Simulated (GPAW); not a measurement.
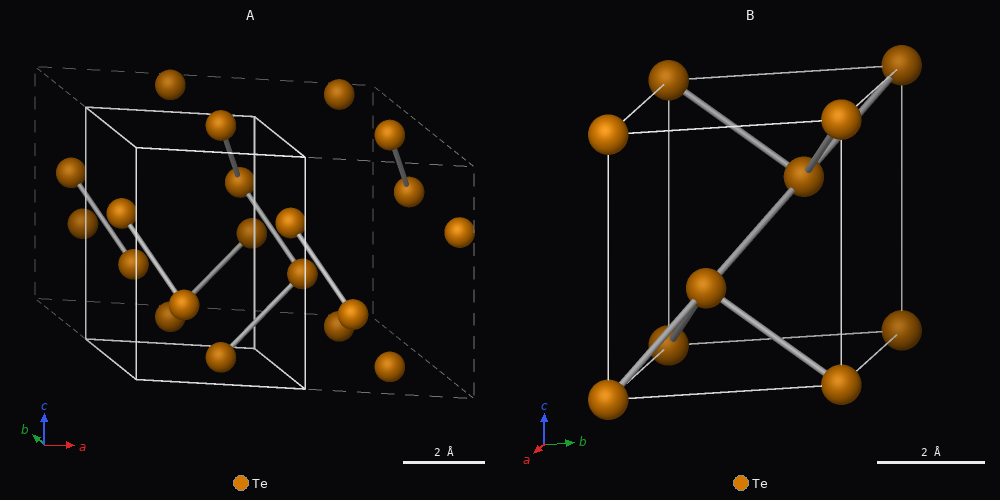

Two structures of Te, each relaxed (cell and atoms) at zero pressure; conventional cells in solid outline, small ones repeated, each panel with its own scale. Alike in all runs: GPAW 26.7.0; functional PBEsol; potentials PAW data sets generated in the run's folder for this functional; cutoff 600 eV; occupations fermi-dirac, width 0.05 eV; no spin polarisation; no spin-orbit coupling.

### Give the type and space group of each panel.

A: 3 atoms a cell on a primitive hexagonal lattice, P3₁21; B: 3 atoms a cell on a rhombohedral (trigonal R) lattice, R-3m.

### Which of these is lowest in energy, and how far above it do the others lie?

A, then B (+54 meV/atom), static energies at zero smearing.

### Could pressure favour another of these structures?

B is denser (30.7 against 31.8 Å³/atom), so pressure favours it. Setting PΔV equal to ΔE at fixed volumes gives a first estimate of 8 GPa for the crossing; compression of both forms, other phases and heat would move it.

### Collect the results in a table.

| panel | space group | E − E(lowest) (meV/atom) | volume (Å³/atom) | gap (eV) |
| --- | --- | --- | --- | --- |
| A | P3₁21 | 0 | 31.8 | 0.46 |
| B | R-3m | 54 | 30.7 | metal |

The starts are database entries or structure types tried for this composition, and the most stable form need not be among them. Gaps are the least found among the computed k-points; where the band edges lie elsewhere, the true gap is smaller, at times by an eV.

Caveat: the grids may change between steps; spin-orbit coupling is left out, which shifts the gaps of compounds of heavy elements; semilocal functionals give gaps below the measured ones.

Time and hardware: of two timed runs behind this (PBEsol cell relaxation), the shorter needed 58 s of wall time and the longer 12 min, on one thread of Arm Neoverse N1 or Arm Neoverse V1. The hosts were shared with other jobs, which can slow a run.
